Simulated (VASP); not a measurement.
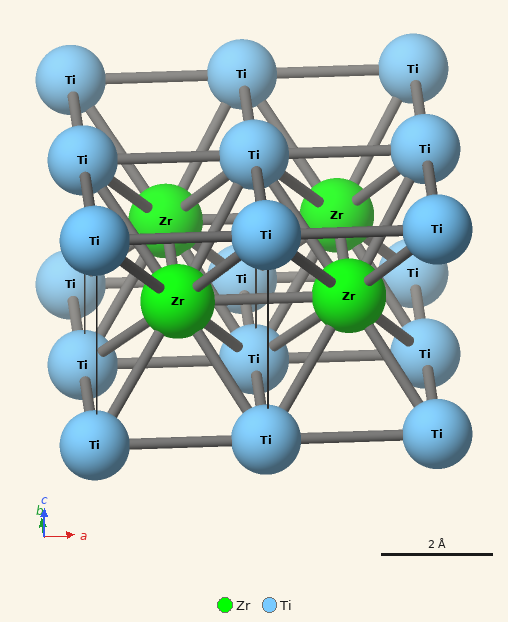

Figure 1. The structure as given in the input (ball-and-stick view of the cell of the calculation, repeated 2 × 2 × 1, seen at an oblique angle).

## Run report: ZrTi, geometry relaxation

System: ZrTi (P1, 2 atoms in the cell).
Method: Kohn-Sham DFT of a periodic cell, r2SCAN, VASP PAW PBE potentials, recommended, no spin polarisation (VASP 6.6.1).

The structure derives from a Materials Project entry. It belongs to a series of runs on one base structure; here: atoms moved at random by about 0.05 A.

**OSZICAR**
```
N       E                     dE             d eps       ncg     rms          rms(c)
DAV:   1    -0.354930618028E+02   -0.35493E+02   -0.42564E-02  5608   0.337E+00    0.227E-01
DAV:   2    -0.354902431850E+02    0.28186E-02   -0.11763E-02  5344   0.130E+00    0.763E-02
DAV:   3    -0.354901492070E+02    0.93978E-04   -0.13301E-03  6096   0.560E-01    0.174E-02
DAV:   4    -0.354901570293E+02   -0.78223E-05   -0.24957E-04  5040   0.156E-01    0.815E-03
DAV:   5    -0.354901600988E+02   -0.30695E-05   -0.36677E-05  5848   0.667E-02    0.573E-03
DAV:   6    -0.354901601075E+02   -0.86557E-08   -0.30346E-05  4944   0.679E-02    0.416E-03
DAV:   7    -0.354901611891E+02   -0.10817E-05   -0.13995E-05  4656   0.443E-02    0.141E-03
DAV:   8    -0.354901613727E+02   -0.18354E-06   -0.36220E-07  2352   0.759E-03
   1 F= -.35490161E+02 E0= -.35489910E+02  d E =-.752645E-03
```

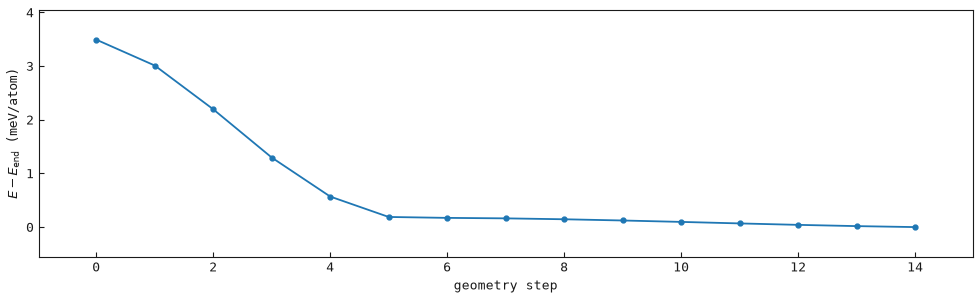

Figure 2. Progress of the relaxation, step by step (steps are counted from 0).

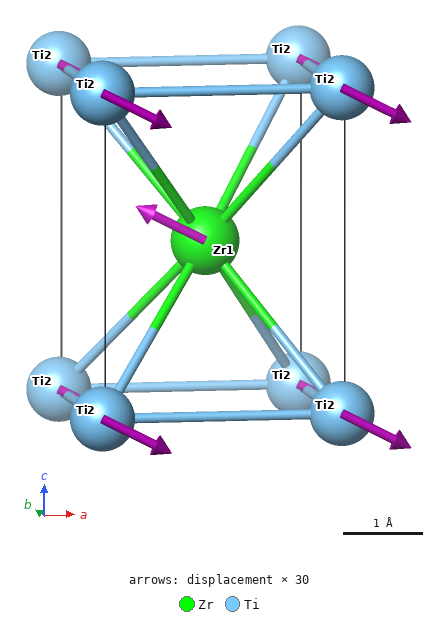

Figure 3. The starting structure with the displacements as pink arrows, magnified 30 times (ball-and-stick view of the cell of the calculation, seen slightly off an axis). After 14 geometry steps the energy has fallen by 3.5 meV per atom. Largest force component: 0.17 eV/Å at the start, 0.014 eV/Å at the end. The largest moves, 0.034 Å, are those of Zr1 and Ti2. By element the largest moves are Zr 0.034 Å, Ti 0.034 Å. The cell stays as it was. Among the contacts that change: Zr1–Ti2 3.094 → 3.039 Å. The space group (tolerance 0.01 Å) goes from P1 (No. 1) to P4/mmm (No. 123). (Atoms are counted from 1 in the order of the input.)

**Trajectory as extended XYZ (Å, eV, eV/Å), 15 frames, from step=0 to step=14**
```
2
Lattice="3.1119 0.0000 0.0000 0.0000 3.1119 0.0000 0.0000 0.0000 4.1978" Properties=species:S:1:pos:R:3:forces:R:3 step=0 energy=-35.48292
Zr    1.5800    1.5468    2.0613   -0.1683   0.0154   0.1477
Ti   -0.0359   -0.0037   -0.0097    0.1683  -0.0154  -0.1477
2
Lattice="3.1119 0.0000 0.0000 0.0000 3.1119 0.0000 0.0000 0.0000 4.1978" Properties=species:S:1:pos:R:3:forces:R:3 step=1 energy=-35.48389
Zr    1.5783    1.5469    2.0627   -0.1596   0.0146   0.1327
Ti   -0.0342   -0.0038   -0.0112    0.1596  -0.0146  -0.1327
2
Lattice="3.1119 0.0000 0.0000 0.0000 3.1119 0.0000 0.0000 0.0000 4.1978" Properties=species:S:1:pos:R:3:forces:R:3 step=2 energy=-35.48552
Zr    1.5750    1.5472    2.0655   -0.1391   0.0128   0.1031
Ti   -0.0309   -0.0041   -0.0140    0.1391  -0.0128  -0.1031
2
Lattice="3.1119 0.0000 0.0000 0.0000 3.1119 0.0000 0.0000 0.0000 4.1978" Properties=species:S:1:pos:R:3:forces:R:3 step=3 energy=-35.48732
Zr    1.5703    1.5477    2.0693   -0.1122   0.0104   0.0631
Ti   -0.0262   -0.0046   -0.0178    0.1122  -0.0104  -0.0631
2
Lattice="3.1119 0.0000 0.0000 0.0000 3.1119 0.0000 0.0000 0.0000 4.1978" Properties=species:S:1:pos:R:3:forces:R:3 step=4 energy=-35.48877
Zr    1.5645    1.5482    2.0737   -0.0797   0.0075   0.0175
Ti   -0.0204   -0.0051   -0.0221    0.0797  -0.0075  -0.0175
2
Lattice="3.1119 0.0000 0.0000 0.0000 3.1119 0.0000 0.0000 0.0000 4.1978" Properties=species:S:1:pos:R:3:forces:R:3 step=5 energy=-35.48953
Zr    1.5577    1.5488    2.0779   -0.0423   0.0040  -0.0265
Ti   -0.0136   -0.0057   -0.0264    0.0423  -0.0040   0.0265
2
Lattice="3.1119 0.0000 0.0000 0.0000 3.1119 0.0000 0.0000 0.0000 4.1978" Properties=species:S:1:pos:R:3:forces:R:3 step=6 energy=-35.48957
Zr    1.5504    1.5495    2.0811   -0.0029   0.0004  -0.0599
Ti   -0.0064   -0.0064   -0.0295    0.0029  -0.0004   0.0599
2
Lattice="3.1119 0.0000 0.0000 0.0000 3.1119 0.0000 0.0000 0.0000 4.1978" Properties=species:S:1:pos:R:3:forces:R:3 step=7 energy=-35.48959
Zr    1.5504    1.5495    2.0809   -0.0019   0.0003  -0.0559
Ti   -0.0064   -0.0064   -0.0294    0.0019  -0.0003   0.0559
2
Lattice="3.1119 0.0000 0.0000 0.0000 3.1119 0.0000 0.0000 0.0000 4.1978" Properties=species:S:1:pos:R:3:forces:R:3 step=8 energy=-35.48962
Zr    1.5504    1.5495    2.0806   -0.0018   0.0003  -0.0513
Ti   -0.0063   -0.0064   -0.0291    0.0018  -0.0003   0.0513
2
Lattice="3.1119 0.0000 0.0000 0.0000 3.1119 0.0000 0.0000 0.0000 4.1978" Properties=species:S:1:pos:R:3:forces:R:3 step=9 energy=-35.48966
Zr    1.5504    1.5495    2.0802   -0.0016   0.0003  -0.0454
Ti   -0.0063   -0.0064   -0.0287    0.0016  -0.0003   0.0454
2
Lattice="3.1119 0.0000 0.0000 0.0000 3.1119 0.0000 0.0000 0.0000 4.1978" Properties=species:S:1:pos:R:3:forces:R:3 step=10 energy=-35.48972
Zr    1.5504    1.5495    2.0797   -0.0018   0.0003  -0.0470
Ti   -0.0063   -0.0064   -0.0281    0.0018  -0.0003   0.0470
2
Lattice="3.1119 0.0000 0.0000 0.0000 3.1119 0.0000 0.0000 0.0000 4.1978" Properties=species:S:1:pos:R:3:forces:R:3 step=11 energy=-35.48977
Zr    1.5504    1.5495    2.0790   -0.0017   0.0003  -0.0398
Ti   -0.0063   -0.0064   -0.0275    0.0017  -0.0003   0.0398
2
Lattice="3.1119 0.0000 0.0000 0.0000 3.1119 0.0000 0.0000 0.0000 4.1978" Properties=species:S:1:pos:R:3:forces:R:3 step=12 energy=-35.48983
Zr    1.5503    1.5495    2.0783   -0.0015   0.0000  -0.0317
Ti   -0.0063   -0.0064   -0.0267    0.0015   0.0000   0.0317
2
Lattice="3.1119 0.0000 0.0000 0.0000 3.1119 0.0000 0.0000 0.0000 4.1978" Properties=species:S:1:pos:R:3:forces:R:3 step=13 energy=-35.48987
Zr    1.5503    1.5495    2.0775   -0.0013   0.0000  -0.0240
Ti   -0.0062   -0.0064   -0.0259    0.0013   0.0000   0.0240
2
Lattice="3.1119 0.0000 0.0000 0.0000 3.1119 0.0000 0.0000 0.0000 4.1978" Properties=species:S:1:pos:R:3:forces:R:3 step=14 energy=-35.48991
Zr    1.5503    1.5495    2.0765   -0.0011   0.0000  -0.0140
Ti   -0.0062   -0.0064   -0.0249    0.0011   0.0000   0.0140
```

This output came from the following input.

**INCAR**
```
ENCUT = 520.000000
SIGMA = 0.100000
EDIFF = 1.00e-06
ALGO = Normal
METAGGA = R2SCAN
PREC = Accurate
ISIF = 2
ISMEAR = 1
NELM = 60
LASPH = .TRUE.
LCHARG = .FALSE.
LWAVE = .TRUE.
LMIXTAU = .TRUE.
LREAL = .FALSE.
```

**KPOINTS**
```
KPOINTS created by Atomic Simulation Environment
0
Gamma
9 9 6
0 0 0
```

**POSCAR**
```
ZrTi
1.0
    3.1119350000      0.0000000000      0.0000000000
    0.0000000000      3.1119350000      0.0000000000
    0.0000000000      0.0000000000      4.1977650000
Zr Ti
1 1
Direct
    0.5077180000      0.4970510000      0.4910370000
   -0.0115380000     -0.0011840000     -0.0023130000
```

Command:
```bash
python run.py
```

**Results in brief**

```json
{"quantity": "outcome", "value": "converged"}
{"quantity": "space group (tolerance 0.01 Å)", "value": "P1 (1) → P4/mmm (123)"}
{"quantity": "electrons treated", "value": "24"}
{"quantity": "free energy", "value": "−35.4902 eV"}
{"quantity": "Fermi energy", "value": "8.622 eV"}
{"quantity": "gap on the k-point mesh", "value": "none (metallic)"}
{"quantity": "pressure", "value": "0.15 GPa"}
{"quantity": "final volume", "value": "40.65 Å³"}
{"quantity": "largest force (length of the vector) at the end", "value": "0.014 eV/Å"}
{"quantity": "final cell", "value": "a = 3.112 Å, b = 3.112 Å, c = 4.198 Å, α = 90.00°, β = 90.00°, γ = 90.00°"}
{"quantity": "hardware", "value": "1 thread of Intel Xeon (Granite Rapids), 64 GiB of memory available, shared host"}
{"quantity": "wall time", "value": "21 min"}
{"quantity": "peak memory", "value": "0.23 GiB"}
```
